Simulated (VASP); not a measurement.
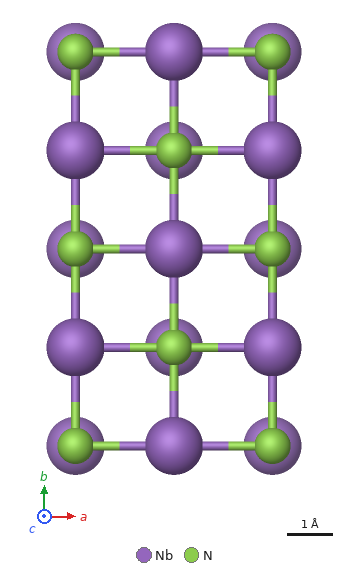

Starting structure of crystalline NbN (set up in Fm-3m). Style: ball-and-stick. Shown: the conventional cell (4 times the calculation's cell), repeated 1 × 2 × 1 with one cell outlined, along the c axis. Lengths and directions refer to the drawn axes.

The run lets cell and atoms move.

Method: VASP, Kohn-Sham DFT of a periodic cell, LDA, VASP PAW LDA potentials, recommended.

Input file:
```
SYSTEM = NbN
PREC     = Accurate       ! precision mode
ENCUT    = 600            ! plane-wave cutoff, eV
EDIFF    = 1E-6           ! SCF threshold, eV
ISMEAR   = 1              ! smearing method
SIGMA    = 0.1            ! smearing width, eV
LREAL    = .False.        ! projectors in reciprocal space
LASPH    = .True.         ! aspherical terms in the spheres
NELM     = 80             ! most SCF steps
ALGO     = Normal         ! electronic algorithm
ISIF     = 3              ! what is computed and relaxed
LWAVE    = .False.        ! write WAVECAR
LCHARG   = .False.        ! write CHGCAR
GGA      = CA             ! functional
IBRION   = 2              ! ionic algorithm
NSW      = 90             ! ionic steps
EDIFFG   = -0.01          ! ionic threshold
```

Launched with:
```bash
cat potpaw_LDA.64/Nb_sv/POTCAR potpaw_LDA.64/N/POTCAR > POTCAR
mpirun -np 1 vasp_std > vasp.out
```

The structure:
```
CELL_PARAMETERS angstrom
0.00000 2.19450 2.19450
2.19450 0.00000 2.19450
2.19450 2.19450 0.00000
ATOMIC_POSITIONS crystal
Nb 0.50000 0.50000 0.50000
N 0.00000 0.00000 0.00000
```

Question: Where does the relaxation end?

Answer: The atoms keep their places relative to the cell (all moves are under 0.005 Å). The drawn cell changes as follows: a = b = c 4.389 → 4.356 Å (−0.8 %); the volume changes by −2.2 %. Some distances before and after: Nb–Nb 3.103 → 3.080 Å, N–Nb 2.195 → 2.178 Å. The space group stays Fm-3m (No. 225). Over 2 geometry steps the energy falls by 5.9 meV per atom. All forces vanish by symmetry, so only the cell relaxes. The pressure goes from −7.72 to −0.14 GPa. At step 1 the optimiser overshot: the energy rose above the start, and later steps came back.

History of the run:

| step | E − E(0), meV/atom | pressure, GPa | volume, Å³/atom |
| --- | --- | --- | --- |
| 0 | 0.00 | -7.72 | 10.568 |
| 1 | 25.43 | 20.21 | 9.809 |
| 2 | -5.86 | -0.14 | 10.332 |

Timing: the LDA cell relaxation behind this (2 atoms in its input) took 77 s (wall time) on one MPI rank of Intel Xeon Platinum 8488C (Sapphire Rapids). The host was shared, so the time is rough.
